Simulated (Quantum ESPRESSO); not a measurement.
# GaGeTe (R-3m) in Quantum ESPRESSO: reference runs

How does GaGeTe come out in PBEsol? The cell is run as given.

Program: Quantum ESPRESSO 7.5. These are calculated values, not measurements. Logs are shortened: lines on timing, memory, paths and dates and some standing lists are left out, and cuts for length are marked.

### Step 1. The structure

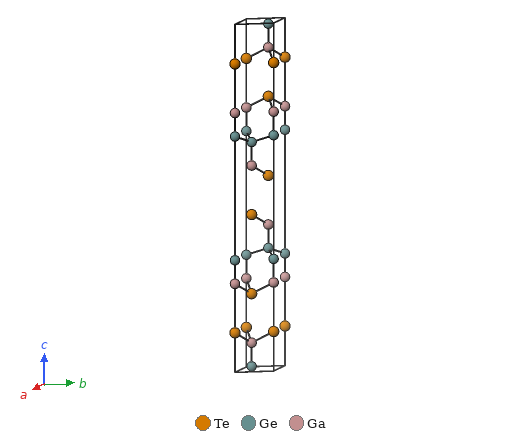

The structure, seen slightly off an axis (tellurium orange, germanium teal, gallium pink).

The cell is a database's computed one.

### Step 2. Single point, PBEsol

The input, pw.in:

```
&CONTROL
  calculation = 'scf'
  prefix = 'pwscf'
  outdir = './tmp'
  pseudo_dir = './pseudo'
  tprnfor = .true.
  tstress = .true.
  disk_io = 'low'
/
&SYSTEM
  ibrav = 0
  celldm(1) = 8
  nat = 6
  ntyp = 3
  ecutwfc = 56
  ecutrho = 448
  nbnd = 51
  occupations = 'smearing'
  smearing = 'fd'
  degauss = 0.00367493
/
&ELECTRONS
  conv_thr = 1.2d-09
  electron_maxstep = 120
  mixing_beta = 0.5
/
ATOMIC_SPECIES
Te   127.6000 te_pbesol_v1.uspp.F.UPF
Ge    72.6300 ge_pbesol_v1.4.uspp.F.UPF
Ga    69.7230 ga_pbesol_v1.4.uspp.F.UPF
CELL_PARAMETERS alat
  0.4809547974547   0.2776793817788   2.8357485934897
 -0.4809547974547   0.2776793817788   2.8357485934897
  0.0000000000000  -0.5553587635577   2.8357485934897
ATOMIC_POSITIONS crystal
Te     0.8863652500    0.8863652500    0.8863652500
Te     0.1136347500    0.1136347500    0.1136347500
Ge     0.6777631300    0.6777631300    0.6777631300
Ge     0.3222368700    0.3222368700    0.3222368700
Ga     0.7454070300    0.7454070300    0.7454070300
Ga     0.2545929700    0.2545929700    0.2545929700
K_POINTS automatic
8 8 8 0 0 0
```

The input, pp_density.in:

```
&INPUTPP
  prefix = 'pwscf'
  outdir = './tmp'
  filplot = 'density.dat'
  plot_num = 0
/
&PLOT
  nfile = 1
  filepp(1) = 'density.dat'
  iflag = 3
  output_format = 6
  fileout = 'density.cube'
/
```

The input, pp_potential.in:

```
&INPUTPP
  prefix = 'pwscf'
  outdir = './tmp'
  filplot = 'potential.dat'
  plot_num = 11
/
&PLOT
  nfile = 1
  filepp(1) = 'potential.dat'
  iflag = 3
  output_format = 6
  fileout = 'potential.cube'
/
```

Potentials or basis: GBRV 1.5 PBEsol.

Started as:

```console
> OMP_NUM_THREADS=1 mpirun -n 2 pw.x -nk 2 -in pw.in > pw.out
> OMP_NUM_THREADS=1 mpirun -n 1 pp.x -in pp_density.in > pp_density.out
> OMP_NUM_THREADS=1 mpirun -n 1 pp.x -in pp_potential.in > pp_potential.out
```

pw.out:

```text
This program is part of the open-source Quantum ESPRESSO suite
     for quantum simulation of materials; please cite
         "P. Giannozzi et al., J. Phys.:Condens. Matter 21 395502 (2009);
         "P. Giannozzi et al., J. Phys.:Condens. Matter 29 465901 (2017);
         "P. Giannozzi et al., J. Chem. Phys. 152 154105 (2020);
     in publications or presentations arising from this work. More details at

     Message from routine setup:
     using ibrav=0 with symmetry is DISCOURAGED, use correct ibrav instead

     K-points division:     npool     =       2
     Subspace diagonalization in iterative solution of the eigenvalue problem:
     a serial algorithm will be used

     G-vector sticks info
     --------------------
     sticks:   dense  smooth     PW     G-vecs:    dense   smooth      PW
     Sum        6237    3127    967               186093    65815   11281

     Using Slab Decomposition

     bravais-lattice index     =            0
     lattice parameter (alat)  =       8.0000  a.u.
     unit-cell volume          =    1163.4208 (a.u.)^3
     number of atoms/cell      =            6
     number of atomic types    =            3
     number of electrons       =        78.00
     number of Kohn-Sham states=           51
     kinetic-energy cutoff     =      56.0000  Ry
     charge density cutoff     =     448.0000  Ry
     scf convergence threshold =      1.2E-09
     mixing beta               =       0.5000
     number of iterations used =            8  plain     mixing
     Exchange-correlation= SLA  PW   PSX  PSC
                           (   1   4  10   8   0   0   0)

     celldm(1)=   8.000000  celldm(2)=   0.000000  celldm(3)=   0.000000
     celldm(4)=   0.000000  celldm(5)=   0.000000  celldm(6)=   0.000000

     crystal axes: (cart. coord. in units of alat)
               a(1) = (   0.480955   0.277679   2.835749 )
               a(2) = (  -0.480955   0.277679   2.835749 )
               a(3) = (   0.000000  -0.555359   2.835749 )

     reciprocal axes: (cart. coord. in units 2 pi/alat)
               b(1) = (  1.039599  0.600213  0.117547 )
               b(2) = ( -1.039599  0.600213  0.117547 )
               b(3) = (  0.000000 -1.200425  0.117547 )

     PseudoPot. # 1 for Te read from file:
     te_pbesol_v1.uspp.F.UPF
     Pseudo is Ultrasoft + core correction, Zval =  6.0
     Generated by new atomic code, or converted to UPF format
     Using radial grid of  891 points,  5 beta functions with:
                l(1) =   0
                l(2) =   0
                l(3) =   1
                l(4) =   1
                l(5) =   2
     Q(r) pseudized with  6 coefficients,  rinner =    1.800   1.800   1.800
                                                       1.800   1.800

     PseudoPot. # 2 for Ge read from file:
     ge_pbesol_v1.4.uspp.F.UPF
     Pseudo is Ultrasoft + core correction, Zval = 14.0
     Generated by new atomic code, or converted to UPF format
     Using radial grid of  873 points,  6 beta functions with:
                l(1) =   0
                l(2) =   0
                l(3) =   1
                l(4) =   1
                l(5) =   2
                l(6) =   2
     Q(r) pseudized with  8 coefficients,  rinner =    1.400   1.400   1.400
                                                       1.400   1.400

     PseudoPot. # 3 for Ga read from file:
     ga_pbesol_v1.4.uspp.F.UPF
     Pseudo is Ultrasoft + core correction, Zval = 19.0
     Generated by new atomic code, or converted to UPF format
     Using radial grid of  871 points,  6 beta functions with:
                l(1) =   0
                l(2) =   0
                l(3) =   1
                l(4) =   1
                l(5) =   2
                l(6) =   2
     Q(r) pseudized with  8 coefficients,  rinner =    1.250   1.250   1.250
                                                       1.250   1.250

     atomic species   valence    mass     pseudopotential
     Te                6.00   127.60000     Te( 1.00)
     Ge               14.00    72.63000     Ge( 1.00)
     Ga               19.00    69.72300     Ga( 1.00)

     12 Sym. Ops., with inversion, found

   Cartesian axes

     site n.     atom                  positions (alat units)
         1        Te     tau(   1) = (   0.0000000  -0.0000000   7.5405270  )
         2        Te     tau(   2) = (   0.0000000  -0.0000000   0.9667187  )
         3        Ge     tau(   3) = (  -0.0000000  -0.0000000   5.7658975  )
         4        Ge     tau(   4) = (  -0.0000000  -0.0000000   2.7413483  )
         5        Ga     tau(   5) = (  -0.0000000  -0.0000000   6.3413608  )
         6        Ga     tau(   6) = (  -0.0000000  -0.0000000   2.1658850  )

     number of k points=    65  Fermi-Dirac smearing, width (Ry)=  0.0037
                       cart. coord. in units 2pi/alat
        k(    1) = (   0.0000000   0.0000000   0.0000000), wk =   0.0039062
        k(    2) = (   0.0000000  -0.1500532   0.0146934), wk =   0.0234375
        k(    3) = (   0.0000000  -0.3001063   0.0293867), wk =   0.0234375
        k(    4) = (   0.0000000  -0.4501595   0.0440801), wk =   0.0234375
        k(    5) = (   0.0000000   0.6002126  -0.0587734), wk =   0.0117188
        k(    6) = (  -0.1299498  -0.0750266   0.0293867), wk =   0.0234375
[... 57 lines left out ...]
        k(   64) = (   0.9096489   0.3751329  -0.0587734), wk =   0.0234375
        k(   65) = (   0.0000000   0.0000000  -0.1763203), wk =   0.0039062

     Dense  grid:   186093 G-vectors     FFT dimensions: ( 160, 160, 160)

     Smooth grid:    65815 G-vectors     FFT dimensions: ( 120, 120, 120)

     Initial potential from superposition of free atoms

     starting charge      75.9980, renormalised to      78.0000
     Starting wfcs are   50 randomized atomic wfcs +    1 random wfcs

     Self-consistent Calculation

     iteration #  1     ecut=    56.00 Ry     beta= 0.50
     Davidson diagonalization with overlap
     ethr =  1.00E-02,  avg # of iterations =  5.9

     total energy              =   -1304.11240298 Ry
     estimated scf accuracy    <       9.43608156 Ry

     iteration #  2     ecut=    56.00 Ry     beta= 0.50
     Davidson diagonalization with overlap
     ethr =  1.00E-02,  avg # of iterations =  6.3

     total energy              =   -1299.92771916 Ry
     estimated scf accuracy    <      97.94826761 Ry

     iteration #  3     ecut=    56.00 Ry     beta= 0.50
     Davidson diagonalization with overlap
     ethr =  1.00E-02,  avg # of iterations =  4.3
[... 50 lines left out ...]
     total energy              =   -1309.32983269 Ry
     estimated scf accuracy    <       0.00000004 Ry

     iteration # 11     ecut=    56.00 Ry     beta= 0.50
     Davidson diagonalization with overlap
     ethr =  5.60E-11,  avg # of iterations =  3.7

     total energy              =   -1309.32983270 Ry
     estimated scf accuracy    <       0.00000001 Ry

     iteration # 12     ecut=    56.00 Ry     beta= 0.50
     Davidson diagonalization with overlap
     ethr =  1.29E-11,  avg # of iterations =  2.2

     End of self-consistent calculation

          k = 0.0000 0.0000 0.0000 (  8197 PWs)   bands (ev):

   -88.2158 -88.2158 -88.2158 -88.2158 -88.1788 -88.1788 -18.2297 -18.2297
   -18.1668 -18.1668 -18.1230 -18.0963 -18.0126 -18.0126 -17.9876 -17.9876
    -8.7818  -8.7783  -8.7783  -8.7781  -8.7781  -8.7724  -8.7243  -8.7243
    -8.7241  -8.7241  -6.2872  -6.1014  -5.0360  -0.4430   1.0023   3.7217
     5.1172   5.1172   5.2675   5.2675   5.3465   5.7635   5.7635   6.8145
     7.5770   7.9347   9.0527   9.0527  10.0050  10.0050  10.3755  10.3755
    11.2114  11.2447  13.8145

          k = 0.0000-0.1501 0.0147 (  8220 PWs)   bands (ev):

   -88.2158 -88.2158 -88.2158 -88.2158 -88.1788 -88.1788 -18.2345 -18.2320
   -18.1624 -18.1579 -18.1258 -18.0924 -18.0226 -18.0207 -17.9829 -17.9801
    -8.7937  -8.7917  -8.7755  -8.7753  -8.7725  -8.7657  -8.7267  -8.7265
    -8.7242  -8.7239  -6.1355  -5.9568  -4.8798  -0.4400   1.0523   3.2061
     3.9292   4.0812   4.8208   4.9374   4.9789   5.5224   5.6446   7.7889
     8.1583   8.5813   8.8359   9.4266   9.9513  10.2571  10.3448  10.9957
    11.2080  11.7964  12.7733
[... 383 lines left out ...]
   -88.2158 -88.2158 -88.2158 -88.2158 -88.1788 -88.1788 -18.2570 -18.2127
   -18.1806 -18.1360 -18.1161 -18.0645 -18.0536 -18.0258 -18.0025 -17.9542
    -8.8404  -8.8404  -8.7639  -8.7634  -8.7575  -8.7538  -8.7346  -8.7338
    -8.7221  -8.7218  -4.8578  -4.8068  -3.3531  -1.7094  -0.2982  -0.0849
     2.5826   2.9927   3.2511   3.3949   3.7172   4.3399   4.8030   7.5701
     7.7720   8.6356   8.8190   9.4605   9.8187  10.4979  11.7587  11.9815
    12.7429  13.2419  13.5614

          k = 0.6497 0.0750-0.0735 (  8234 PWs)   bands (ev):

   -88.2158 -88.2158 -88.2158 -88.2158 -88.1788 -88.1788 -18.2669 -18.1991
   -18.1880 -18.1120 -18.1085 -18.0798 -18.0706 -18.0200 -18.0129 -17.9440
    -8.8423  -8.8421  -8.7653  -8.7650  -8.7551  -8.7534  -8.7319  -8.7314
    -8.7255  -8.7251  -4.6407  -4.6147  -2.8494  -2.1620  -0.2880  -0.2691
     2.2050   2.2959   2.4821   3.4791   3.6671   4.2673   4.4334   7.8242
     8.0498   8.9095   9.3478  10.0773  10.7302  11.4250  11.8543  12.1945
    12.7724  13.1764  13.4804

          k = 0.6497-0.0750-0.0588 (  8240 PWs)   bands (ev):

   -88.2158 -88.2158 -88.2158 -88.2158 -88.1788 -88.1788 -18.2669 -18.1991
   -18.1880 -18.1120 -18.1085 -18.0798 -18.0706 -18.0200 -18.0129 -17.9440
    -8.8424  -8.8420  -8.7653  -8.7651  -8.7551  -8.7535  -8.7318  -8.7314
    -8.7255  -8.7252  -4.6427  -4.6126  -2.8507  -2.1581  -0.3072  -0.2585
     2.1447   2.3597   2.4969   3.4970   3.8521   4.1714   4.2408   7.6759
     8.3375   9.2684   9.6091   9.6559  10.7518  10.9448  11.4214  12.3854
    12.5329  13.1986  13.7342

          k = 0.5198 0.3001-0.0735 (  8252 PWs)   bands (ev):

   -88.2158 -88.2158 -88.2158 -88.2158 -88.1788 -88.1788 -18.2489 -18.2185
   -18.1826 -18.1455 -18.1175 -18.0579 -18.0468 -18.0246 -17.9990 -17.9616
    -8.8426  -8.8424  -8.7620  -8.7616  -8.7579  -8.7541  -8.7358  -8.7348
    -8.7205  -8.7202  -4.8426  -4.7886  -3.3246  -1.8166  -0.3856  -0.3299
     2.7942   3.0713   3.6585   3.8116   3.9507   4.4677   4.8426   6.9042
     7.5612   7.5923   7.9805   9.5747  10.1402  10.8725  11.1207  11.8608
    12.6489  13.4667  14.0544
[... 193 lines left out ...]
   -88.2158 -88.2158 -88.2158 -88.2158 -88.1788 -88.1788 -18.2428 -18.2307
   -18.1584 -18.1482 -18.1272 -18.0858 -18.0326 -18.0298 -17.9832 -17.9700
    -8.8085  -8.8078  -8.7719  -8.7717  -8.7668  -8.7606  -8.7298  -8.7296
    -8.7239  -8.7237  -5.7889  -5.7550  -4.5571  -0.5920   1.1359   2.1454
     3.0009   3.5878   3.9868   4.3481   4.4034   4.7138   5.8861   8.2659
     8.6982   8.9044   9.2536   9.2666   9.9705  10.3958  10.6279  11.4601
    11.7498  12.1025  12.1091

          k = 0.0000 0.0000-0.1763 (  8160 PWs)   bands (ev):

   -88.2158 -88.2158 -88.2158 -88.2158 -88.1788 -88.1788 -18.2297 -18.2297
   -18.1668 -18.1668 -18.1230 -18.0963 -18.0126 -18.0126 -17.9876 -17.9876
    -8.7818  -8.7783  -8.7783  -8.7781  -8.7781  -8.7724  -8.7243  -8.7243
    -8.7241  -8.7241  -6.2148  -6.1893  -5.0117  -0.5976   1.4820   2.9555
     5.1758   5.1758   5.1943   5.1943   5.7798   5.7798   6.3892   6.6028
     7.1726   7.9061   9.0701   9.0701   9.9283   9.9283  10.4215  10.4215
    10.8640  12.0658  12.8536

     the Fermi energy is     6.4915 ev

!    total energy              =   -1309.32983270 Ry
     estimated scf accuracy    <          2.5E-10 Ry
     smearing contrib. (-TS)   =      -0.00001602 Ry
     internal energy E=F+TS    =   -1309.32981668 Ry

     The total energy is F=E-TS. E is the sum of the following terms:
     one-electron contribution =   -1449.98644311 Ry
     hartree contribution      =     762.86400212 Ry
     xc contribution           =    -239.88743853 Ry
     ewald contribution        =    -382.31993716 Ry

     convergence has been achieved in  12 iterations

     Forces acting on atoms (cartesian axes, Ry/au):

     atom    1 type  1   force =    -0.00000000    0.00000000   -0.00252198
     atom    2 type  1   force =    -0.00000000   -0.00000000    0.00252198
     atom    3 type  2   force =     0.00000000   -0.00000000   -0.00129291
     atom    4 type  2   force =     0.00000000   -0.00000000    0.00129291
     atom    5 type  3   force =    -0.00000000   -0.00000000   -0.00158017
     atom    6 type  3   force =    -0.00000000    0.00000000    0.00158017

     Total force =     0.004589     Total SCF correction =     0.000241

     Computing stress (Cartesian axis) and pressure

          total   stress  (Ry/bohr**3)                   (kbar)     P=       -5.41
  -0.00004357   0.00000000   0.00000000           -6.41        0.00        0.00
  -0.00000000  -0.00004357  -0.00000000           -0.00       -6.41       -0.00
   0.00000000  -0.00000000  -0.00002327            0.00       -0.00       -3.42

=------------------------------------------------------------------------------=
   JOB DONE.
=------------------------------------------------------------------------------=
```

Run time: 40 min. Hardware: 2 MPI ranks of Arm Neoverse V2, shared host; peak memory 2.2 GiB.

Results:

```
Free energy            : -17814.3399 eV
Pressure               : -0.5 GPa
Largest force          : 0.065 eV/Å
Band gap on the k mesh : 0.21 eV, direct
```

Forces in eV/Å, atoms in the order of the input:
```
Te   0.000  0.000 -0.065
Te   0.000  0.000  0.065
Ge   0.000  0.000 -0.033
Ge   0.000  0.000  0.033
Ga   0.000  0.000 -0.041
Ga   0.000  0.000  0.041
```

Stress tensor (GPa, compression positive):
```
-0.64  0.00  0.00
 0.00 -0.64  0.00
 0.00  0.00 -0.34
```

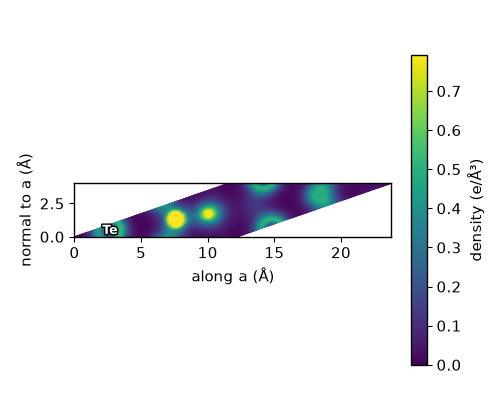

Electron density as the program wrote it (valence pseudo-density) in the ac plane at y = 0.114 (fractional), which holds Te.

Caveat: spin-orbit coupling is left out, which moves the levels of the heavy elements.
